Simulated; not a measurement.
Li₂O: single-point calculation

Li₂O (3 atoms in the cell), computed with DFT, HSE06, plane waves, PAW, no spin polarisation (unnamed code).

The structure derives from an entry of the Crystallography Open Database. The geometry comes from this level: r2SCAN.

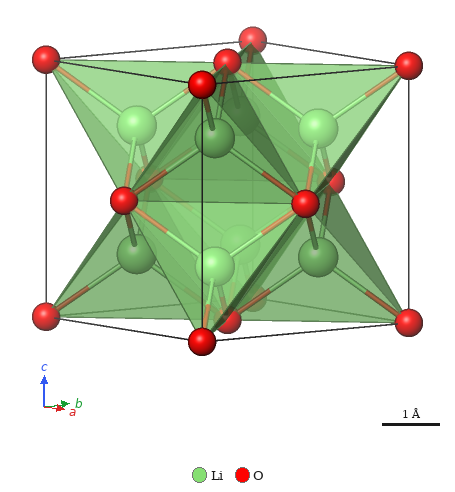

**Figure 1.** The structure (polyhedral view of the cell 4 times as large as that of the calculation, set on its symmetry axes, seen at an oblique angle; polyhedra are completed across the faces of the cell). An atom can appear more than once, as a periodic image.

### The input
```yaml
crystal:
  lattice:
    - [0.0, 2.2863690217, 2.2863690217]
    - [2.2863690217, 0.0, 2.2863690217]
    - [2.2863690217, 2.2863690217, 0.0]
  atoms:
    - { symbol: Li, position: [0.25, 0.25, 0.25] }
    - { symbol: Li, position: [0.75, 0.75, 0.75] }
    - { symbol: O, position: [0.0, 0.0, 0.0] }
kpoints:
  mp_grid: { grid: [6, 6, 6] }
  band_path:
    path:
      - [0.0, 0.0, 0.0]
      - [0.5, 0.0, 0.5]
      - [0.625, 0.25, 0.625]
      - [0.375, 0.375, 0.75]
      - [0.5, 0.5, 0.5]
      - [0.5, 0.25, 0.75]
      - [0.0, 0.5, 0.5]
    npoints: 1
hamiltonian:
  xc: hse06
scf:
  occupations: { method: fixed }
  n_extra_bands: 4
output:
  forces: true
  stress: true
  eigenvalues: true
```

Command:
```bash
dft run input.yaml --threads 4 --pin off --max-ram 3686MiB --backend cpu --events-out ev --progress --plain --runs-dir out
```

### What the program printed
```
Warning: output.stress: scf.convergence.dr2_threshold = 1e-7 eV (the SCF's general default) is looser than the 3e-10 eV advised for a printed stress (1e-10 eV for each atom of the cell: 3). What an SCF threshold leaves in a stress goes as its square root, and in the free energy as the threshold itself, and one threshold admits the most on a small cell: of the crystals measured, under no hybrid functional and no lock of the moments, on runs that ended without the residual-converged pass, on stresses that held no estimate of that error, the worst erred by over 100 MPa in a component at 1e-7 eV an atom and by under 5 at 1e-10. Set scf.convergence.dr2_threshold to 3e-10 eV or tighter. The threshold is an SCF's pass mark: one that does not reach it within its budget of iterations ends unconverged, or closes short of it on a stop that the run arms, and scf.convergence.dr2_threshold's page says what that costs each kind of run
Warning: output.stress: scf.exx.energy_threshold = 1e-6 eV is looser than the 3e-8 eV advised for a stress under a hybrid functional (1e-8 eV for each atom of the cell: 3). Every SCF of the exchange loop can meet its threshold on dr2 while the loop round them stops early: no threshold on dr2 bounds what that leaves in the stress. Set scf.exx.energy_threshold to 3e-8 eV or tighter. The threshold is the loop's pass mark: a loop that does not reach it within its budget of cycles ends unconverged, and scf.exx.energy_threshold's page has the law
scf.n_extra_bands = 4 over 6 filled bands (N_el = 12.0): the run solves 10 bands
Engine: dft, aarch64-unknown-linux-gnu
Pseudopotentials: kind: paw
Pseudopotential: Li, paw, valence charge 3, recommended cutoff 420 eV (normal), Li.paw
Pseudopotential: O, paw, valence charge 6, recommended cutoff 420 eV (normal), O.paw
Functional definition: HSE06
  parameter a = 0.25
  parameter omega = 0.11/bohr
  exchange = pbe_x - a*pbe_x_sr(omega) + a*exact_x_sr(omega)
  correlation = pbe_c
davidson cushion auto → on  (no smearing: the cushion is to keep the highest requested band from converging to the state above it; pin scf.eigensolver.cushion to override)
Crystal: 3 atoms, lattice volume = 23.904 Å³
Basis set: ecut = 420 eV, 459 PW (Γ), exchange–correlation on 48×48×48 points (8 copies of the dense FFT grid, shifted against one another)
Bands: 10, of which v1, the nominal top of the filled ones, is band 6 counted from 1 (5 counted from 0)
Symmetry: 48 space group operations
Space group: Fm-3m (ITA 225), of the structure as read, at distance tolerance 2.9e-5 Å
k-points: 16 of 216
Non-local potential: Li, projectors of the file, l = 0: 3, l = 1: 2, l = 2: 1
Non-local potential: O, projectors of the file, l = 0: 2, l = 1: 2, l = 2: 1
PAW form: soft (Blöchl's): semilocal exchange-correlation on the pseudo side does not see the compensation charge
PAW frozen core: O, regenerated for the run's functional, and the local potential with it (the file was generated under x = pbe(κ = 0.804, μ = 0.2195149727645171), c = pbe(β = 0.06672455060314922))
PAW one-centre angular grid: Li, 110 points (default); XC on 96 Gauss nodes
PAW one-centre angular grid: O, 110 points (default); XC on 96 Gauss nodes
Initial density: superposition of atomic densities (neutral atoms: chi_scale 0, normalization atom), corrected by the library's trained network
Initial wavefunctions: pseudopotential atomic-orbital guess
Functional: x = pbe(κ = 0.804, μ = 0.2195149727645171), c = pbe(β = 0.06672455060314922), warm-up for x = pbe(κ = 0.804, μ = 0.2195149727645171) + 0.25 (exact − pbe) at short range (hse, ω = 0.20786987370883472 Å⁻¹), c = pbe(β = 0.06672455060314922); HSE06 as pw.x's `hse` composes it (authors' and Libxc's form: `xc: wpbeh`)
SCF iter   1: F=—  HF=-979.855285 eV  |F-HF|=—  |Δ(HF+E_count)|=         —  Δρ=8.72e-4  dr2=1.16e-4  ethr=1.77e-3  ⟨swp⟩=2.1  Hψ=1203  notcnv=0
preconditioner: auto → none  [insulator: Δε(μ)=5.041 eV  Ē_g=16.188 eV  n_scr=8 (ndim 8)  ℏωp=21.5 eV  f_vac=0.000]
SCF iter   2: F=-979.855350 eV  HF=-979.855355 eV  |F-HF|=5.66e-6  |Δ(HF+E_count)|=   7.03e-5  Δρ=5.59e-4  dr2=3.75e-5  ethr=9.70e-7  ⟨swp⟩=3.6  Hψ=522  notcnv=0
SCF 1 stopped early in 2 iterations: F = -979.855350 eV  dr2 = 3.75e-5
  greatest PAW one-centre occupation: 1.000 electrons in one spin orbital (limit 2), on the Li atom at site 1 (counted from 0), in its partial waves of l = 0
Initial density: handed on by an earlier stage of this run
Initial wavefunctions: those handed on with the density
Functional: x = pbe(κ = 0.804, μ = 0.2195149727645171) + 0.25 (exact − pbe) at short range (hse, ω = 0.20786987370883472 Å⁻¹), c = pbe(β = 0.06672455060314922); HSE06 as pw.x's `hse` composes it (authors' and Libxc's form: `xc: wpbeh`)
Exchange kernel: α = 0.2500, screened, ω = 0.2079 Å⁻¹, Wigner–Seitz truncation, v(0) = 1042.9809 eV·Å³, q-mesh 6×6×6, nearest image of the exchange supercell L = 19.40 Å, pair-density grid 15×15×15, without the augmentation charges, whose exchange is taken in its separable form by FFT convolution over the k-point mesh (sized by the pseudopotential files, 18×18×18 at the most), smooth part of the exact exchange by density-matrix convolution
Frozen-core exchange: fock
SCF iter   1: F=—  HF=-979.828558 eV  |F-HF|=—  |Δ(HF+E_count)|=         —  Δρ=6.35e-3  dr2=1.04e-2  ethr=3.13e-6  ⟨swp⟩=5.7  Hψ=758  notcnv=0
preconditioner: auto → none  [insulator: Δε(μ)=6.687 eV  Ē_g=18.609 eV  n_scr=8 (ndim 8)  ℏωp=21.5 eV  f_vac=0.000]
SCF iter   2: F=—  HF=-979.825966 eV  |F-HF|=—  |Δ(HF+E_count)|=   2.59e-3  Δρ=4.52e-3  dr2=1.96e-3  ethr=3.13e-6  ⟨swp⟩=3.9  Hψ=547  notcnv=0
SCF iter   3: F=—  HF=-979.828508 eV  |F-HF|=—  |Δ(HF+E_count)|=   2.54e-3  Δρ=1.77e-3  dr2=7.90e-4  ethr=3.13e-6  ⟨swp⟩=3.0  Hψ=459  notcnv=0
SCF iter   4: F=—  HF=-979.828290 eV  |F-HF|=—  |Δ(HF+E_count)|=   2.18e-4  Δρ=3.89e-4  dr2=7.04e-5  ethr=3.13e-6  ⟨swp⟩=2.0  Hψ=384  notcnv=0
iter 5 solved again at ethr=3.16e-9 eV; its pass at ethr=4.03e-7 eV (dr2=3.79e-7 eV) is discarded
SCF iter   5: F=—  HF=-979.828281 eV  |F-HF|=—  |Δ(HF+E_count)|=   8.47e-6  Δρ=5.69e-5  dr2=1.56e-5  ethr=3.16e-9  ⟨swp⟩=4.0  Hψ=934  notcnv=0
SCF iter   6: F=—  HF=-979.828356 eV  |F-HF|=—  |Δ(HF+E_count)|=   7.46e-5  Δρ=3.58e-4  dr2=2.79e-5  ethr=3.06e-9  ⟨swp⟩=4.1  Hψ=605  notcnv=0
SCF iter   7: F=-979.828342 eV  HF=-979.828348 eV  |F-HF|=5.73e-6  |Δ(HF+E_count)|=   8.00e-6  Δρ=1.97e-5  dr2=1.08e-6  ethr=3.06e-9  ⟨swp⟩=4.0  Hψ=608  notcnv=0
SCF 2 stopped early in 7 iterations: F = -979.828342 eV  dr2 = 1.08e-6
hybrid outer 1: dexx = +3.338e-3 eV, tail = 5.27e-6 eV
Exchange kernel: α = 0.2500, screened, ω = 0.2079 Å⁻¹, Wigner–Seitz truncation, v(0) = 1042.9809 eV·Å³, q-mesh 6×6×6, nearest image of the exchange supercell L = 19.40 Å, pair-density grid 15×15×15, without the augmentation charges, whose exchange is taken in its separable form by FFT convolution over the k-point mesh (sized by the pseudopotential files, 18×18×18 at the most), smooth part of the exact exchange by density-matrix convolution
Frozen-core exchange: fock
SCF iter   1: F=—  HF=-979.828385 eV  |F-HF|=—  |Δ(HF+E_count)|=         —  Δρ=4.10e-5  dr2=3.85e-7  ethr=2.20e-7  ⟨swp⟩=2.7  Hψ=405  notcnv=0
preconditioner: auto → none  [insulator: Δε(μ)=6.655 eV  Ē_g=18.565 eV  n_scr=8 (ndim 8)  ℏωp=21.5 eV  f_vac=0.000]
SCF iter   2: F=-979.828385 eV  HF=-979.828385 eV  |F-HF|=6.19e-9  |Δ(HF+E_count)|=   3.94e-8  Δρ=5.94e-6  dr2=8.78e-9  ethr=3.09e-9  ⟨swp⟩=3.9  Hψ=536  notcnv=0
SCF 3 converged in 2 iterations: F = -979.828385 eV  dr2 = 8.78e-9
  Residual-converged pass: ⟨swp⟩=2.9  Hψ=361  notcnv=0  max |occ|·‖R‖ = 2.4e-6 eV (tolerance 2.4e-6 eV)  dr2=8.76e-9  dr2_onsite=1.88e-9  max |Δocc| = 0.0e0
```

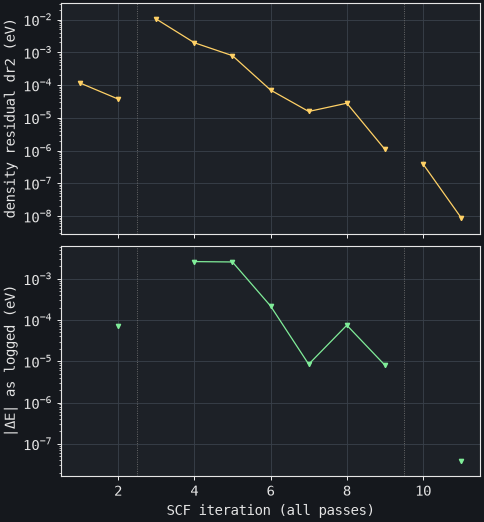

**Figure 2.** Convergence of the self-consistent field: density residual dr2 and size of the energy change against the SCF iteration. The run starts with a semilocal functional; after that each stretch between dotted lines is one SCF of the hybrid functional between two exact rebuilds of the exchange operator by the outer loop. Early passes are stopped at a loose threshold. The passes take 2, 7 and 2 iterations.

```
hybrid outer 2: dexx = +3.405e-8 eV, tail = 2.25e-8 eV, Δε = 1.82e-3 eV (about 1.44e-4 eV left of the loop's levels)
NSCF: frozen V_eff on 7 k-points
hybrid SCF converged: 2 outer / 9 inner (+2 warm-up), last move |dexx| = 3.40e-8 eV, tail = 2.25e-8 eV
Stability not checked: this state was not tested for a lower state beside it, because the functional holds exact exchange (a hybrid, or Hartree-Fock), whose exchange loop this test does not read (fock_operator; see scf.lower_state_search)
Free energy (F): -979.828385 eV
Frozen-core exchange: fock
Harris-Foulkes:  -979.828385 eV  (|F-HF|=6.19e-9)
Internal energy: -979.828385 eV  (E = F + TS)
E sigma→0 (E₀):  -979.828385 eV
Fermi energy:    1.919721 eV
--- Per-component energies (eV) ---
  E_band       = -199.269191
  E_kinetic    = 224.494845
  E_local      = -561.592107  (includes V_loc(G=0)·N_el)
  E_nonlocal   = -19.140913
  E_hartree    = 186.297416
  E_xc         = -78.927364
  E_vxc        = -100.107100  (∫ρ·V_xc dr)
  E_exx        = -42.746439  (= α·E_x^exact, valence–valence)
  E_paw        = -176.572881  (= ΣΔE_a)
  E_vpaw       = -30.028286  (= ΣTr[D̂ρ^β])
  E_aug_tail   = 0.002556  (compensation charges beyond the density's cutoff)
  E_ewald      = -511.616835
  E_core_change = -0.026660  (= ΣΔE_core)
  E_smearing   = -0.000000  (= −TS)
  E_closure    = -0.000002  (closes the sum)
  Σ components = -979.828385   (vs F -979.828385, Δ=0.00e0)
--- Forces (eV/Å), atoms counted from 1 ---
  atom   1  Li    -0.00000000    -0.00000000     0.00000000
  atom   2  Li    -0.00000000    -0.00000000     0.00000000
  atom   3  O     -0.00000000     0.00000000     0.00000000
  max |Σ_I F_I| component: 2.78e-17 eV/Å
--- Stress (GPa, compression-positive) ---
       -0.339490       0.000000       0.000000
        0.000000      -0.339490       0.000000
        0.000000       0.000000      -0.339490
  P = ⅓ Tr σ = -0.3395 GPa (-3.395 kbar)
--- Band table (eV; the first three rows and the last of 16) ---
  k-point 0: bands = ["-43.4881", "-43.1234", "-15.0452", "1.9197", "1.9197", "1.9197", "9.0808", "15.9570", "15.9570", "15.9570"]
  k-point 1: bands = ["-43.4595", "-43.1439", "-14.9875", "1.0220", "1.7847", "1.7847", "9.8169", "16.0198", "16.3198", "16.3198"]
  k-point 2: bands = ["-43.3845", "-43.2025", "-14.8627", "-0.4590", "1.5371", "1.5371", "11.4884", "15.4005", "16.3268", "16.3268"]
  k-point 15: bands = ["-43.3130", "-43.2532", "-14.7334", "0.0677", "0.2032", "0.3352", "10.1150", "15.5267", "18.2591", "18.9368"]
```

### File bands.tsv
```
# k_distance	band_0	band_1	band_2	band_3	band_4	band_5	band_6	band_7	band_8	band_9
# fermi_ev = 1.919721
# lock_threshold_ev = 1e-6
# [0, 0, 0] at k_distance = 0.000000
# [0.5, 0, 0.5] at k_distance = 1.374053
# [0.625, 0.25, 0.625] at k_distance = 1.859854
# [0.375, 0.375, 0.75] at k_distance = 2.701287
# [0.5, 0.5, 0.5] at k_distance = 3.542719
# [0.5, 0.25, 0.75] at k_distance = 4.514321
# [0, 0.5, 0.5] at k_distance = 6.050559
# levels_relative_to = fermi_ev
# free_energy_ev = -979.828385
# largest_residual_norms_ev = 1.101e-4 2.311e-4 1.917e-4 6.078e-4 3.652e-4 6.009e-4 1.088e-3 8.736e-4 8.859e-4 1.178e-3
0.000000	-45.407809	-45.043134	-16.964939	0.000000	0.000000	0.000000	7.161086	14.037305	14.037305	14.037305
1.374053	-45.262502	-45.142775	-16.663697	-1.784359	-1.520573	-1.520573	6.653849	16.025350	16.025350	17.387199
1.859854	-45.228105	-45.178653	-16.657833	-2.183635	-1.682864	-1.195816	8.327404	13.952093	15.668761	16.916640
2.701287	-45.228105	-45.178653	-16.657833	-2.183635	-1.682864	-1.195816	8.327404	13.952093	15.668761	16.916640
3.542719	-45.209163	-45.209009	-16.714655	-3.024825	-0.497331	-0.497331	11.330895	12.028733	14.108637	14.108637
4.514321	-45.202885	-45.202885	-16.649594	-1.952558	-1.650006	-1.650006	8.974277	12.622024	16.668796	16.668796
6.050559	-45.262502	-45.142775	-16.663697	-1.784359	-1.520573	-1.520573	6.653849	16.025350	16.025350	17.387199
```

### Summary

```json
{"quantity": "outcome", "value": "converged"}
{"quantity": "space group (tolerance 0.01 Å)", "value": "Fm-3m (225)"}
{"quantity": "electrons treated", "value": "12"}
{"quantity": "free energy", "value": "−979.8284 eV"}
{"quantity": "Fermi energy", "value": "1.920 eV"}
{"quantity": "gap on the k-point mesh", "value": "6.65 eV"}
{"quantity": "pressure", "value": "−0.34 GPa"}
{"quantity": "largest force (length of the vector)", "value": "under 0.001 eV/Å"}
{"quantity": "hardware", "value": "4 threads of Arm Neoverse V1, 24 GiB of memory available, shared host"}
{"quantity": "wall time", "value": "11 s (CPU time 34 s)"}
{"quantity": "peak memory", "value": "0.64 GiB"}
```

The program warns: the exchange loop's threshold is looser than advised for the stress; the SCF threshold is looser than advised for the printed stress.
